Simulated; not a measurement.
System: SrAs₂Ru₂, space group I4/mmm (No. 139).

Structure:
```xyz
5
Lattice="-2.0832 2.0832 5.4781 2.0832 -2.0832 5.4781 2.0832 2.0832 -5.4781" Properties=species:S:1:pos:R:3 pbc="T T T"
Sr    0.0000    0.0000    0.0000
As    0.0000    0.0000    7.0044
As    0.0000    0.0000    3.9518
Ru    2.0832    0.0000    2.7391
Ru    0.0000    2.0832    2.7391
```

Calculation: deformation of a crystal at fixed volume, lengths along the axis scaled against those across it, fractional coordinates fixed, by plane-wave density functional theory with PAW datasets, free energies less that of the undisturbed cell; scalar-relativistic. Level: PBEsol, no spin polarisation.

- wave cutoff: 420 eV
- k mesh: 18×18×18
- occupations: Gaussian
- smearing width: 0.15 eV
- k shift: (0, 0, 0) (mesh steps)
- start: relaxed
- path: tetragonal
- axis direction: (0, 0, 1) (Cartesian unit vector)

Describe the result: the energy change against relative axial ratio. The relative axial ratio takes the values 0.85, 0.92, 0.96, 1.00, 1.10, 1.20.

The energy change is 93.68 meV/atom at relative axial ratio 0.85 and 71.56 meV/atom at 1.20; the lowest computed point is at relative axial ratio 1.00 (0.00 meV/atom), and no other minimum shows.

| axial ratio relative to the start | energy change (meV/atom) |
| --- | --- |
| 0.85 | 93.68 |
| 0.92 | 21.45 |
| 0.96 | 4.75 |
| 1.00 | 0.00 |
| 1.10 | 20.91 |
| 1.20 | 71.56 |

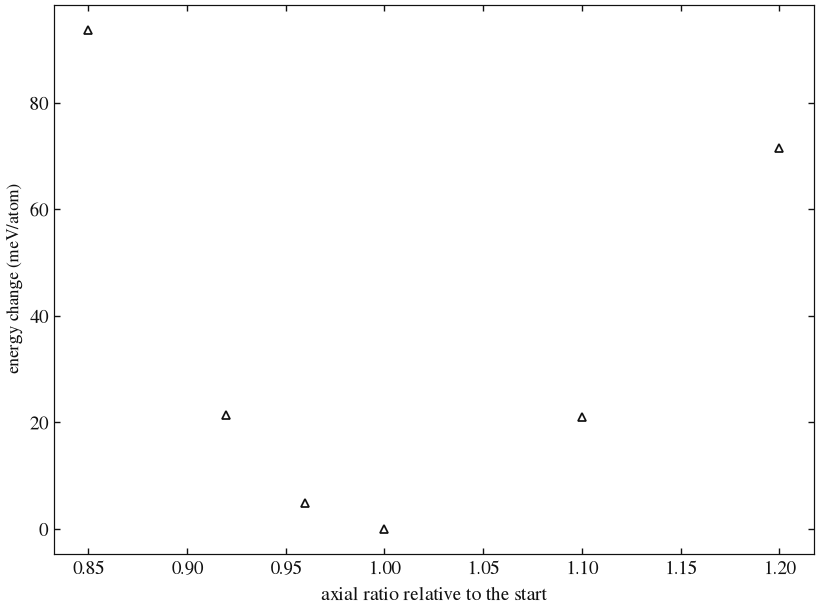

Limits of the calculation: the atomic fractions, and in a volume scan the shape, are frozen while scaling, which makes layered, chain and framework solids too stiff.

Timing: 6 of the runs behind this (PBEsol single point; inputs of 5 atoms) took 53 to 75 s of wall time each (median 60 s), on one thread of Intel Xeon 6975P-C (Granite Rapids). Launch command: `dft run input.yaml --threads 1 --pin off --max-ram 2560MiB --backend cpu --events-out ev --progress --plain --runs-dir out`. The hosts were shared, so the times are rough. The program was a development build.
